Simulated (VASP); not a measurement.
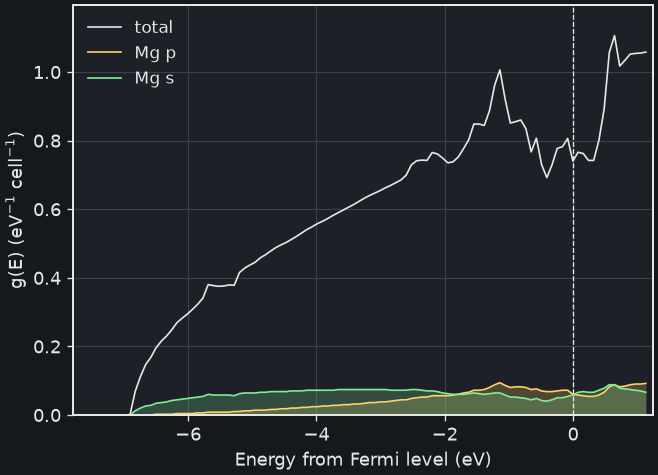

Density of states. Energies are counted from the Fermi level. The partial curves are projected inside the PAW spheres; the rest of the total lies in parts that aren't drawn and between the spheres.

System: hcp Mg, space group P6_3/mmc, 2 atoms in the cell; a = 3.209 Å, c = 5.210 Å (hexagonal axes).

Method: PBE, VASP PAW PBE potentials, release 64 (Mg), no spin polarisation, no spin-orbit coupling, 12×12×7 k mesh in the self-consistent step, 520 eV cutoff, Fermi-Dirac smearing of 0.08 eV (VASP).

Metal or insulator, and how many states lie at the Fermi level?

It is a metal. The density of states at the Fermi level is about 0.77 per eV and cell (mean within 0.25 eV), or 0.38 per atom.

The density of states was taken on a 18×18×11 mesh with the tetrahedron method.

The VASP run behind this (2 atoms in its input) took 28 s of wall time on one MPI rank of AMD EPYC 9R45 (Zen 5). Command: `mpirun -np 1 vasp_std > vasp.out`. The host was shared with other jobs, which can slow a run.
